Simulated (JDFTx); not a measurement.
System: zincblende MgSe, space group F-43m, 2 atoms in the primitive cell. The cell is scaled uniformly. Level of theory: PBEsol, PseudoDojo-SR-PBEsol-0.4.1-standard with smoothed tails, no spin polarisation, no spin-orbit coupling, 8×8×8 k mesh, 1170 eV cutoff; code JDFTx 1.7.0 (patched build).

At a = 5.938 Å the lowest conduction levels at the points plotted lie 2.51 eV (Γ), 3.29 eV (X), 4.14 eV (L) and 4.19 eV (K) above the valence top at Γ.

How does each level move from a = 5.817 Å to a = 6.054 Å?

Answer. Γ falls by 0.51 eV, X rises by 0.12 eV, L falls by 0.38 eV and K stays within 0.01 eV. Straight lines against ln V have slopes of −4.2 eV at Γ, +1.0 eV at X, −3.2 eV at L and 0.0 eV at K. The lowest is the one at Γ, over the whole range, so among these points the gap stays direct.

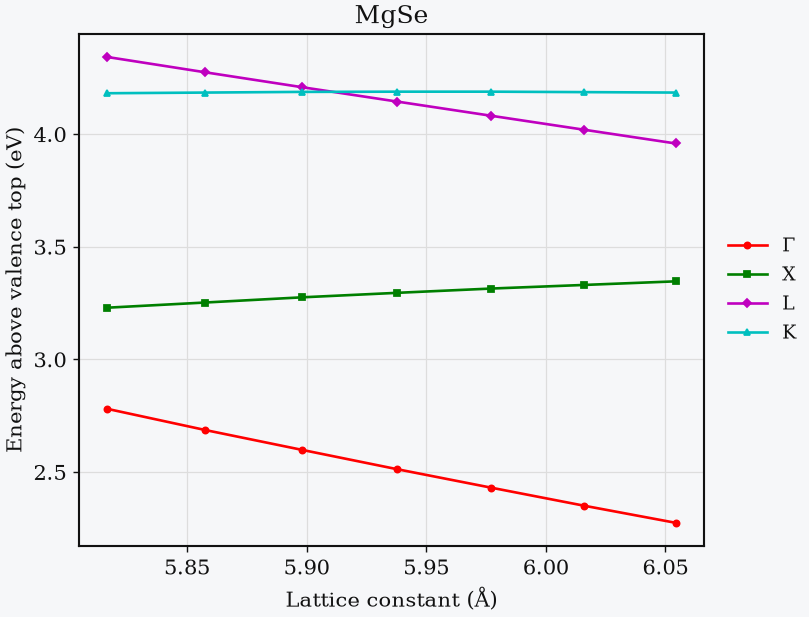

Lowest conduction level at each named k point, counted from the valence-band top at Γ.

| cell | Γ (eV) | X (eV) | L (eV) | K (eV) | pressure (GPa) |
| --- | --- | --- | --- | --- | --- |
| a = 5.817 Å | 2.78 | 3.23 | 4.34 | 4.18 | 3.3 |
| a = 5.858 Å | 2.69 | 3.25 | 4.27 | 4.18 | 2.1 |
| a = 5.898 Å | 2.60 | 3.27 | 4.21 | 4.19 | 1.0 |
| a = 5.938 Å | 2.51 | 3.29 | 4.14 | 4.19 | 0.0 |
| a = 5.977 Å | 2.43 | 3.31 | 4.08 | 4.19 | −0.9 |
| a = 6.016 Å | 2.35 | 3.33 | 4.02 | 4.19 | −1.7 |
| a = 6.054 Å | 2.27 | 3.35 | 3.96 | 4.18 | −2.5 |

Spin-orbit coupling is left out, which matters for Se. LDA, GGA and most meta-GGA functionals understate gaps. The usual form of MgSe is rocksalt.

Wall-clock times with 2 atoms in the input: PBEsol equation of state (6 runs), 2 to 2.1 min each; PBEsol single point, 2.2 min. They ran on one thread of Arm Neoverse V1. Launch command: `jdftx -c 1 -i MgSe.in -o MgSe.out`. Each time covers all that its run computed. The hosts were shared with other jobs, which can slow a run.
